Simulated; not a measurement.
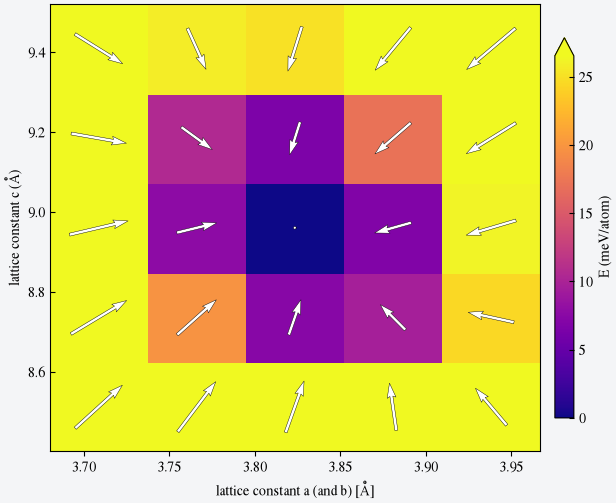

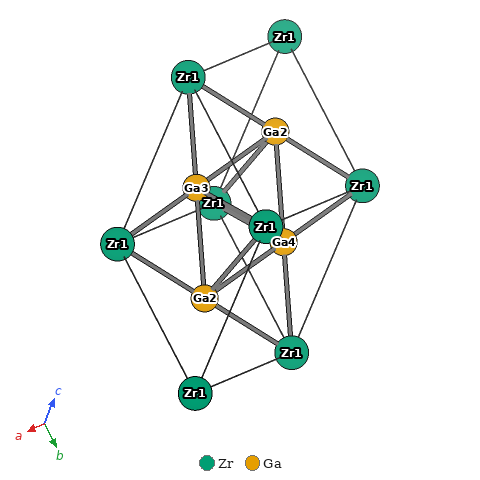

Energy landscape of ZrGa3 (I4/mmm, No. 139; 4 atoms in the cell). The energy is mapped over the lattice constants a and c of the conventional cell. Coordinates scanned: (1) lattice constant a (and b); (2) lattice constant c. Nothing is relaxed (symmetry fixes all fractional coordinates). The grid has 5 × 5 points. Points are written as (first, second). All energies are given in meV/atom relative to the lowest grid point. All numbers below come from DFT LDA, scalar-relativistic, plane waves, PAW. Settings: cutoff 420 eV, k-mesh 14×14×14, gaussian smearing 0.15 eV, no spin polarisation.

In the figure: one coloured cell a grid point, arrows along the force (downhill), their lengths compressed, one colour for all values above the top of the scale. The second picture is the structure at the lowest point

Describe this landscape.

Answer. The lowest grid point is at (3.823 Å, 8.960 Å). It is the only kind of minimum in the scanned range. The highest grid point, (3.709 Å, 8.512 Å), lies 84.5 meV/atom above the lowest. Round the minimum the valley is somewhat tilted: raising lattice constant a (and b) shifts the best value of lattice constant c downwards (coupling k₁₂/√(k₁₁k₂₂) about 0.3).

The input of one point:

```yaml
crystal:
  lattice:
    - [-1.9116787048, 1.9116787048, 4.4802286417]
    - [1.9116787048, -1.9116787048, 4.4802286417]
    - [1.9116787048, 1.9116787048, -4.4802286417]
  atoms:
    - { symbol: Zr, position: [0.0, 0.0, 0.0] }
    - { symbol: Ga, position: [0.5, 0.5, 0.0] }
    - { symbol: Ga, position: [0.75, 0.25, 0.5] }
    - { symbol: Ga, position: [0.25, 0.75, 0.5] }
basis:
  ecutwfc: 420
kpoints:
  mp_grid: { grid: [14, 14, 14] }
hamiltonian:
  xc: lda
scf:
  occupations: { method: gaussian, width: 0.15 }
output:
  forces: true
  stress: true
  eigenvalues: true
```

The whole map (25 points run) took 20 min on 2 threads of Intel(R) Xeon(R) Processor @ 2.50GHz (Skylake/Cascade Lake) (shared host).
